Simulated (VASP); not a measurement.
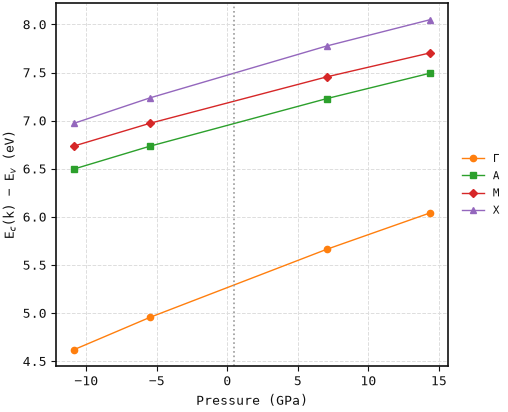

Lowest conduction level at each named k point, counted from the valence-band top at Γ. One run is left out (dotted line).

System: rutile-type SiO₂, space group P4_2/mnm (No. 136), 6 atoms in the cell. The cell is scaled at fixed shape and fractional positions. At 7.89 Å³/atom, a = 4.199 Å, c = 2.685 Å (tetragonal axes). VASP; PBE with D3(BJ) dispersion, VASP PAW PBE potentials, release 64 (Si, O), no spin polarisation, no spin-orbit coupling, 6×6×8 k mesh, 520 eV cutoff, Gaussian smearing of 0.02 eV.

```csv
pressure,Γ (eV),A (eV),M (eV),X (eV),volume (Å³/atom)
−10.9 GPa,4.62,6.50,6.74,6.97,8.21
−5.5 GPa,4.96,6.73,6.97,7.24,8.05
7.0 GPa,5.66,7.23,7.45,7.78,7.73
14.4 GPa,6.04,7.49,7.70,8.05,7.57
```

Estimate the values at 0.4 GPa.

Answer. Fits through the other points give 5.30 eV at Γ, 6.98 eV at A, 7.21 eV at M and 7.50 eV at X (parabolas). The run itself gives 5.30, 6.98, 7.21 and 7.50 eV, within 0.01 eV of the estimates.

LDA, GGA and most meta-GGA functionals understate gaps. The usual form of SiO2 is α-quartz.

Timing: 5 timed runs behind this (PBE+D3(BJ) equation of state; inputs of 6 atoms) took 25 to 30 s of wall time each (median 27 s), on 2 MPI ranks of Intel Xeon Platinum 8375C (Ice Lake). Launch command: `mpirun -np 2 vasp_std > vasp.out`. The hosts were shared with other jobs, which can slow a run.
